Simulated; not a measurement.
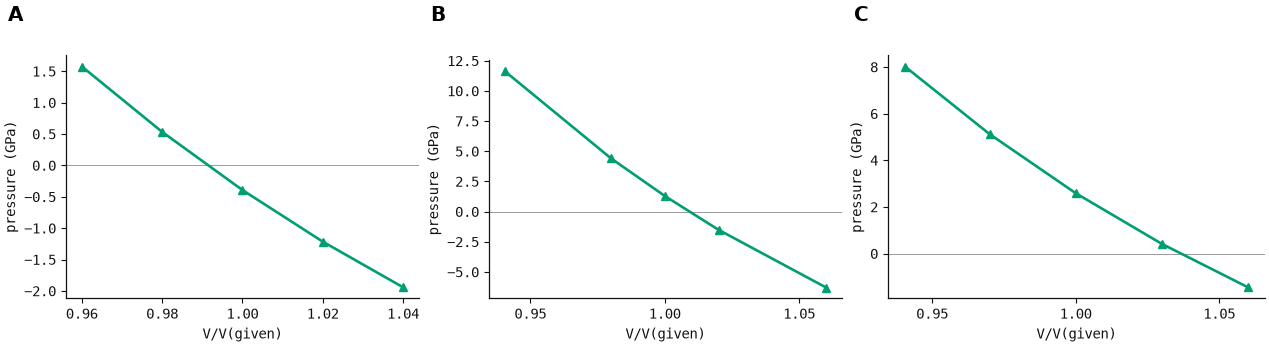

Each panel shows the pressure against V/V(given) for one of these solids: AlAs, F-43m (No. 216), 22.7 Å³/atom; YbAg, Pm-3m (No. 221), 24.9 Å³/atom; YbN, Fm-3m (No. 225), 13.7 Å³/atom.

Method: periodic Kohn-Sham DFT of a crystal at fixed atoms, scaled to the stated factor times the given cell; pressure positive in compression, energy less spherical unpolarised free atoms. Level: PBE.

Match the panels to the solids.

Answer. A is YbAg (pressure from −1.942 GPa to 1.575 GPa); B is YbN (pressure from −6.3 GPa to 11.6 GPa); C is AlAs (pressure from −1.445 GPa to 8.019 GPa).

For YbAg, limits of the calculation: no spin-orbit coupling on heavy atoms; open f shell, the state may not be the lowest.

For YbN, limits of the calculation: no spin-orbit coupling on heavy atoms; open f shell, the state may not be the lowest.

Timing: 15 timed runs behind this (inputs of 2 atoms) took 2.6 to 19 s of wall time each (median 3.8 s), on one thread (processor not recorded). The program was a development build.
